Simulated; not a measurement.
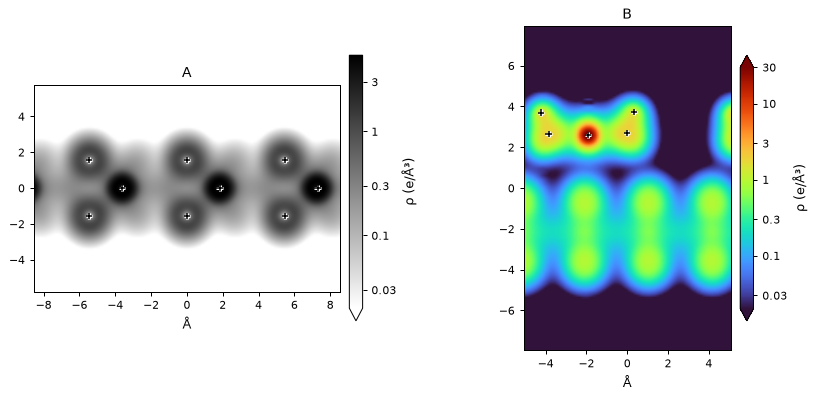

The valence pseudo-density of 2 systems, each on a plane through atoms (crosses mark nuclei in the plane).

Method: DFT PBE+D3(BJ), scalar-relativistic, plane waves, PAW.

System 1: ZnH₆W₉C₂S₁₈ (slab), the (11̄0) plane of the calculation cell, a cut from vacuum to vacuum. 

System 2: WS₂ (slab), the (110) plane of the calculation cell, a cut from vacuum to vacuum. 

```yaml
crystal:
  lattice:
    - [9.47161, 0.00000, 0.00000]
    - [-4.73580, 8.20265, 0.00000]
    - [0.00000, 0.00000, 23.67297]
  atoms:
    - { symbol: S, position: [0.44444, 0.22222, 0.33794] }
    - { symbol: S, position: [0.44444, 0.55556, 0.33794] }
    - { symbol: S, position: [0.44444, 0.88889, 0.33794] }
    - { symbol: S, position: [0.77778, 0.22222, 0.33794] }
    - { symbol: S, position: [0.77778, 0.55556, 0.33794] }
    - { symbol: S, position: [0.77778, 0.88889, 0.33794] }
    - { symbol: S, position: [0.11111, 0.22222, 0.33794] }
    - { symbol: S, position: [0.11111, 0.55556, 0.33794] }
    - { symbol: S, position: [0.11111, 0.88889, 0.33794] }
    - { symbol: W, position: [0.22228, 0.11108, 0.40458] }
    - { symbol: W, position: [0.22235, 0.44462, 0.40451] }
    - { symbol: W, position: [0.22224, 0.77775, 0.40455] }
    - { symbol: W, position: [0.55559, 0.11108, 0.40455] }
    - { symbol: W, position: [0.55555, 0.44447, 0.40459] }
    - { symbol: W, position: [0.55554, 0.77781, 0.40443] }
    - { symbol: W, position: [0.88876, 0.11100, 0.40458] }
    - { symbol: W, position: [0.88887, 0.44444, 0.40461] }
    - { symbol: W, position: [0.88883, 0.77776, 0.40459] }
    - { symbol: S, position: [0.44454, 0.22208, 0.47115] }
    - { symbol: S, position: [0.44462, 0.55604, 0.47099] }
    - { symbol: S, position: [0.44450, 0.88882, 0.47119] }
    - { symbol: S, position: [0.77777, 0.22215, 0.47124] }
    - { symbol: S, position: [0.77770, 0.55559, 0.47128] }
    - { symbol: S, position: [0.77724, 0.88856, 0.47104] }
    - { symbol: S, position: [0.11127, 0.22253, 0.47105] }
    - { symbol: S, position: [0.11119, 0.55555, 0.47122] }
    - { symbol: S, position: [0.11121, 0.88878, 0.47115] }
```

> Which map belongs to which system?

Panel A is system 2, WS₂: the plane holds S and W. W–S (2.41 Å): the density is about 0.63 e/Å³ at the midpoint. Panel B is system 1, ZnH₆W₉C₂S₁₈: the plane holds Zn, C and H. C–H (1.10 Å): ρ is about 1.9 e/Å³ halfway.

Of two timed runs behind this (PBE+D3(BJ) single point; inputs of 27 to 36 atoms), the shorter took 15 s of wall time and the longer 18 s, on 8 threads of AMD EPYC 7R43 (Zen 3). Launch command: `dft run input.yaml --threads 8 --pin off --max-ram 20480MiB --backend cpu --events-out ev --progress --plain --runs-dir out`. The hosts were shared, so the times are rough. The program was a development build.
